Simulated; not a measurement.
# Ti$_{3}$O$_{4}$: what the fields show

```yaml
crystal:
  lattice:
    - [4.10007, 0.00000, 0.00000]
    - [0.00000, 4.10007, 0.00000]
    - [0.00000, 0.00000, 8.09774]
  atoms:
    - { symbol: Ti, position: [0.50000, 0.00000, 0.25000] }
    - { symbol: Ti, position: [0.00000, 0.50000, 0.75000] }
    - { symbol: Ti, position: [0.00000, 0.00000, 0.50000] }
    - { symbol: Ti, position: [0.50000, 0.50000, 0.00000] }
    - { symbol: Ti, position: [0.00000, 0.50000, 0.25000] }
    - { symbol: Ti, position: [0.50000, 0.00000, 0.75000] }
    - { symbol: O, position: [0.50000, 0.00000, 0.00000] }
    - { symbol: O, position: [0.00000, 0.50000, 0.50000] }
    - { symbol: O, position: [0.00000, 0.00000, 0.24269] }
    - { symbol: O, position: [0.50000, 0.50000, 0.74269] }
    - { symbol: O, position: [0.00000, 0.50000, 0.00000] }
    - { symbol: O, position: [0.50000, 0.00000, 0.50000] }
    - { symbol: O, position: [0.00000, 0.00000, 0.75731] }
    - { symbol: O, position: [0.50000, 0.50000, 0.25731] }
```

Space group I4/mmm; a cell that goes back to a database of computed crystals (as listed there, or changed since), not necessarily the ambient phase; computed without spin polarisation.

The calculation used DFT PBEsol, scalar-relativistic, plane waves, PAW.

Core electrons are frozen (PAW), and the valence fields are smoothed inside the atomic spheres.

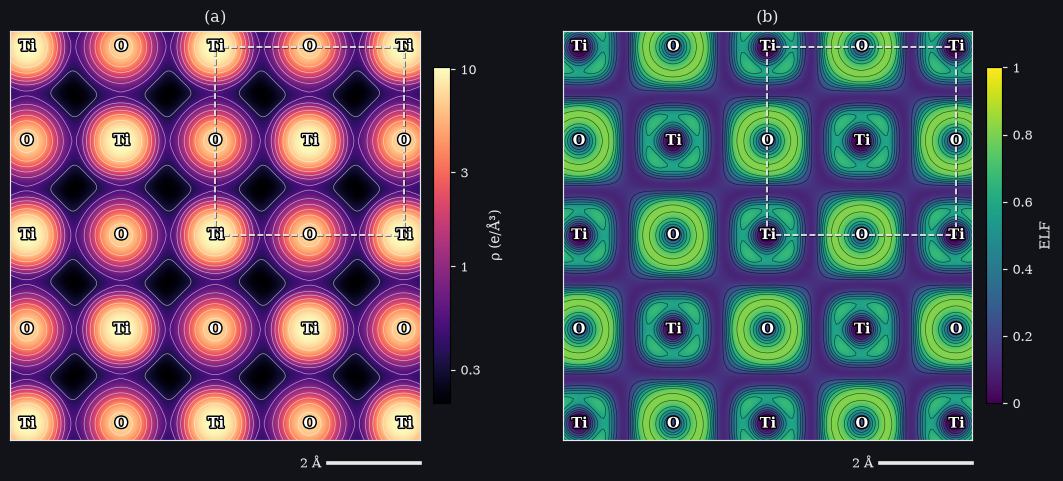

Figure 1. (a) valence electron density; (b) electron localisation function on the (001) plane of the conventional cell.

Question: What do the fields say about this system?

Answer:
- Atoms in the plane: Ti and O.
- Ti–O (2.05 Å): ρ is about 0.52 e/Å³ halfway; the ELF peaks at about 0.80 in the valence shell of O, 0.6 Å from its nucleus, and is about 0.15 at the midpoint; no localised pair shows between them.
- Ti–Ti (2.90 Å): ρ at the midpoint is about 0.2 e/Å³; the ELF is about 0.15 at the midpoint; no localised pair shows between them.
- Between the atoms the lowest density in this plane is 0.2 e/Å³.
- The features right at Ti lie inside the PAW spheres, where the map follows smoothed inner orbitals and isn't to be read closely.

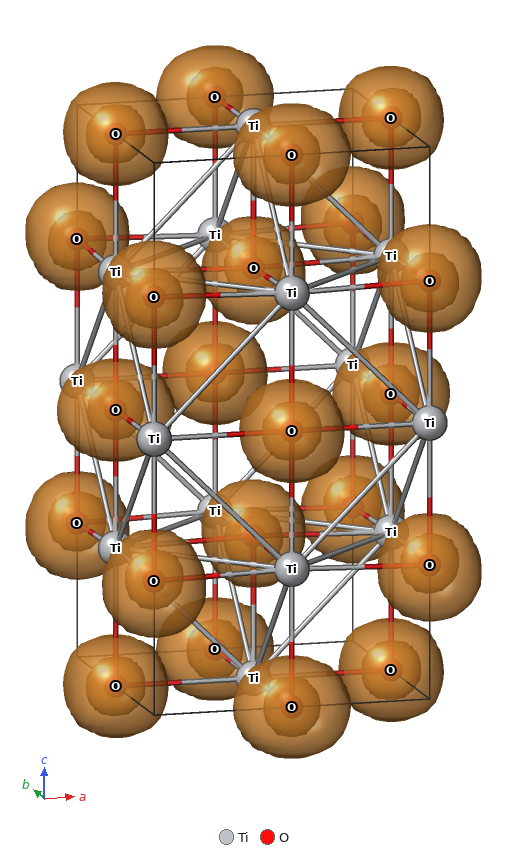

Figure 2. Isosurface of the ELF at 0.75 (orange), seen slightly off an axis. Only the valence region is drawn (cores and ρ < 0.01 e/Å³ removed). Sticks mark near contacts.

Question: Identify the bonds, lone pairs and shells in this picture.

Answer: The ELF exceeds this value in eight regions wrapped around O (the valence shell of each), counted in one cell of 14 atoms. Any copies at cell faces, edges or corners count once. Along the contacts the grid gives the following. Ti–O (2.02 Å): the ELF peaks at about 0.80 in the valence shell of O, 0.6 Å from its nucleus, and is about 0.15 at the midpoint; no localised pair shows between them. Ti–Ti (2.88 Å): the ELF is about 0.15 at the midpoint (no shared electron pair shows on this line).

Question: Does the calculation give a band gap?

Answer: It has no gap at the Fermi level in this calculation; for some compounds with open d or f shells that is a failure of the functional, or of the magnetic order tried, and not a property.

Cost: the PBEsol single point behind this (7 atoms in its input) needed 45 s on 2 threads of Intel Xeon at 2.5 GHz (Skylake/Cascade Lake), with a peak memory of 0.71 GiB. The command was `dft run input.yaml --threads 2 --pin off --max-ram 5120MiB --backend cpu --events-out ev --progress --plain --runs-dir out`. The host was shared, and the program was a development build.
